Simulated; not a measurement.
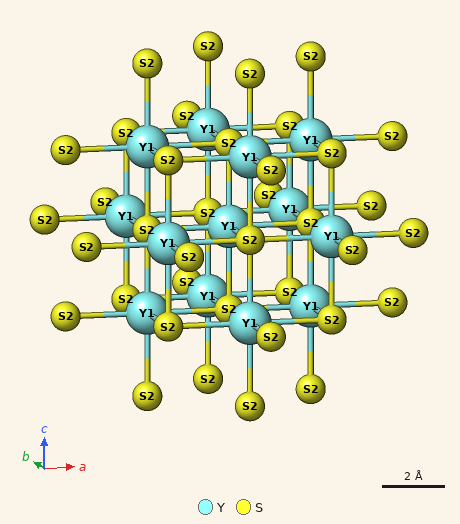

The starting point is a crystal of YS (set up in Fm-3m). The picture is a ball-and-stick view of the conventional cell (4 times the calculation's cell), seen slightly off an axis. Lengths and directions refer to the drawn axes.

The calculation used DFT, LDA, PAW with the program's default frozen-core files, scalar-relativistic. (plane-wave cutoff 420 eV; k-point mesh 10 × 10 × 10; occupations fermi dirac; smearing width 0.03 eV; no spin polarisation)

The variant: All lengths are scaled by +1.6 % (volume +5.0 %), the atoms keeping their fractional coordinates. No relaxation follows.

> What does the calculation give for the changed structure?

The energy rises by 50.4 meV per atom. Pressure: −5.7 GPa before, −9.4 GPa after. All forces vanish by symmetry. Near-neighbour distances before and after: S–Y 2.762 → 2.808 Å. The space group stays Fm-3m (No. 225).

Drawn alike, the variant:

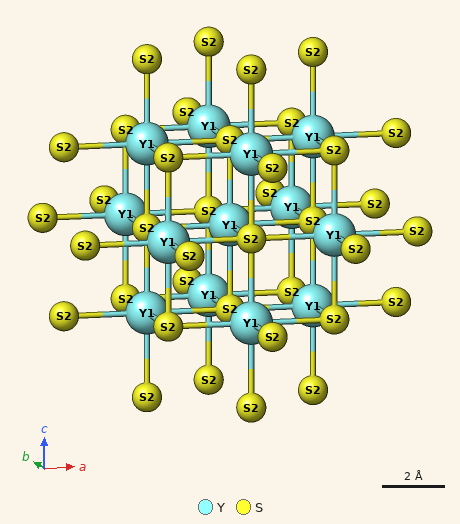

Of two timed runs behind this (inputs of 2 atoms), the shorter took 2.8 s of wall time and the longer 12 s, on one thread (processor not recorded). The program was a development build.
